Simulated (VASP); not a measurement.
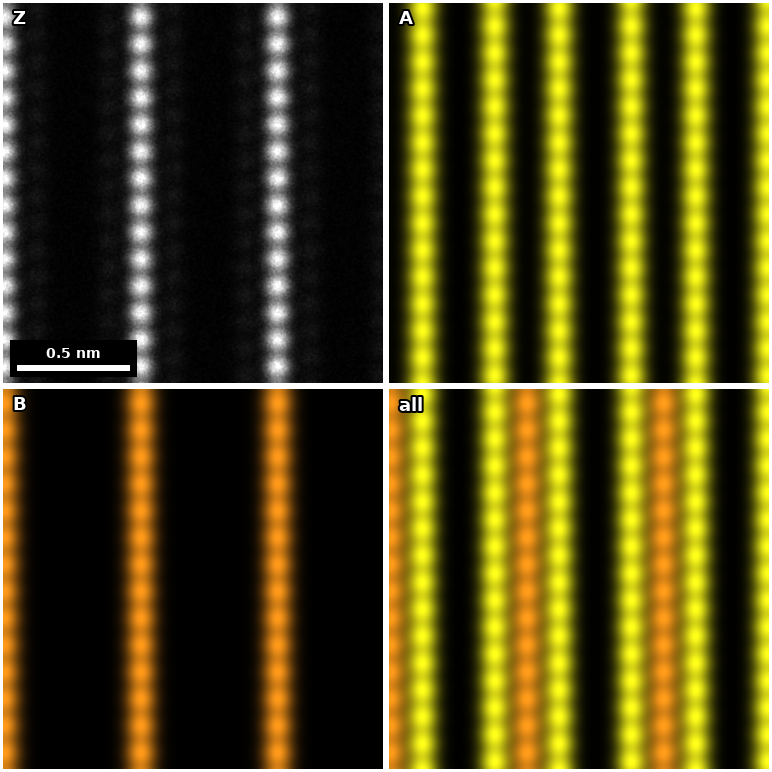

HfS$_{2}$ (P-3m1, No. 164) along [310]. Panel Z: Simulation: incoherent imaging, intensity Z^1.8 per atom, probe width 0.84 Å, thin sample. Shot noise was added. The other panels are simulated element maps (the number of atoms of one element along the beam, blurred by 1.1 Å; each on its own scale, no channelling); the last overlays them. Structure used: a cell listed in the Materials Project, as set up for an electronic-structure calculation.

```
CELL_PARAMETERS angstrom
3.63966 0.00000 0.00000
-1.81983 3.15204 0.00000
0.00000 0.00000 6.05556
ATOMIC_POSITIONS crystal
Hf 0.00000 0.00000 0.00000
S 0.33333 0.66667 0.23605
S 0.66667 0.33333 0.76395
```

### Which element does each lettered map show?

A: S, B: Hf. The projected cell (1.19 × 6.06 Å, 90°) holds 3 columns: 2 of S and 1 of Hf. No column is shared by two of the mapped elements.

The PBEsol single point behind this (3 atoms in its input) took 40 s of wall time on one MPI rank of Intel Xeon Platinum 8488C (Sapphire Rapids). Command: `mpirun -np 1 vasp_std > vasp.out`. The host was shared, so the time is rough.
